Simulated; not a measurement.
A periodic structure is given below.

```cif
data_structure
_symmetry_space_group_name_H-M 'P 3 m 1'
_symmetry_Int_Tables_number 156
_cell_length_a 3.0941
_cell_length_b 3.0941
_cell_length_c 10.3793
_cell_angle_alpha 90.000
_cell_angle_beta 90.000
_cell_angle_gamma 120.000
_cell_volume 86.05
loop_
_atom_site_label
_atom_site_type_symbol
_atom_site_symmetry_multiplicity
_atom_site_Wyckoff_symbol
_atom_site_fract_x
_atom_site_fract_y
_atom_site_fract_z
_atom_site_occupancy
Si1 Si 1 b 0.33333 0.66667 0.09178 1
Si2 Si 1 c 0.66667 0.33333 0.57974 1
Si3 Si 1 a 0.00000 0.00000 0.82377 1
Si4 Si 1 a 0.00000 0.00000 0.33581 1
C1 C 1 b 0.33333 0.66667 0.88419 1
C2 C 1 c 0.66667 0.33333 0.39623 1
C3 C 1 a 0.00000 0.00000 0.64083 1
C4 C 1 a 0.00000 0.00000 0.15287 1
```

**Summarise the structure in words.**

Its composition is SiC. Symmetry: P3m1 (No. 156), primitive hexagonal lattice. In the cell are 4 Si, 4 C, which makes 4 formula units. Within bonding distance, the neighbour counts come to Si 4 and C 4.

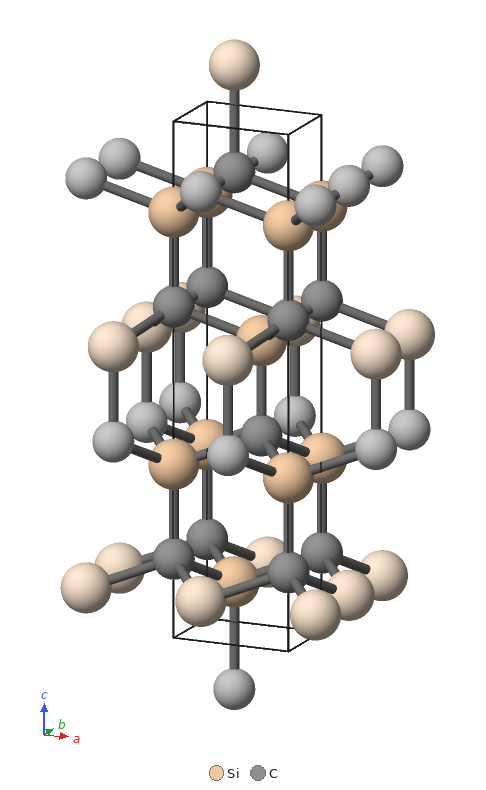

The crystal in a ball-and-stick representation, seen slightly off an axis. The lines enclose the conventional unit cell; boundary atoms appear with their images. The bonded neighbours beyond the faces are included, in fainter colours. Colours: silicon light orange, carbon grey.

The structure comes from a structure listed in the Materials Project. The crystal was then opened or pressed together across a cut. It was run through an electronic-structure code as a DFT input.

At this level of theory the run's own cell isn't at rest (forces up to 1.9 eV/Å), so its distances can differ from those at equilibrium, the more so the softer the solid.

The PBE single point behind this (8 atoms in its input) took 2.8 s of wall time on 2 threads of Arm Neoverse V2, with a peak memory of 0.33 GiB. Command: `dft run input.yaml --threads 2 --pin off --max-ram 5120MiB --backend cpu --events-out ev --progress --plain --runs-dir out`. The host was shared, and the program was a development build.
